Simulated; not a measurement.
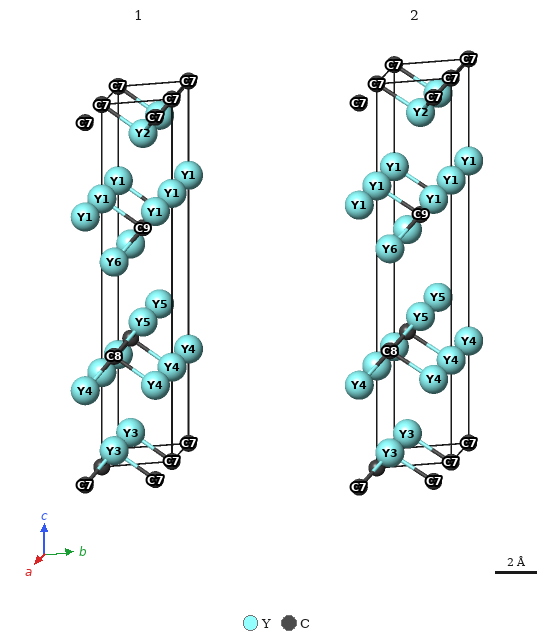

Two geometries of a crystal of Y2C (set up in R-3m): one is the relaxed structure, the other was perturbed away from it. Style: ball-and-stick. Shown: the cell of the calculation, repeated 2 × 1 × 1 with one cell outlined, slightly off an axis.

These are results of an electronic-structure code, DFT PBE, scalar-relativistic, plane waves, PAW, not measurements. Settings: plane-wave cutoff 420 eV; k-point mesh 12 × 12 × 2; occupations gaussian; smearing width 0.1 eV; no spin polarisation.

Question: Which one is perturbed?

Answer: Structure 2 is the perturbed one. Equal strain along all axes, +6.0 %, is applied. The cell is then held and the atoms relaxed. The volume changes by +19.1 %, with a = b 3.607 → 3.823 Å (+6.0 %), c 18.418 → 19.523 Å (+6.0 %). The largest moves relative to the cell, 0.11 Å, are those of Y1, Y2, Y3, Y4, Y5 and Y6. Y3 goes along −c. C stays in place. Among the bonded contacts that change: C–Y 2.480 → 2.573 Å. The space group stays R-3m (No. 166). It costs 124 meV per atom. Pressure: 0.0 GPa before, −7.7 GPa after. The principal stresses (compression positive) are −4.8 GPa along c and −9.2 GPa across it.

Wall-clock times with 9 atoms in the input, where recorded: PBE single point, 27 s; PBE relaxation, 87 s. They ran on one thread (processor not recorded). Each time covers all that its run computed. The program was a development build.
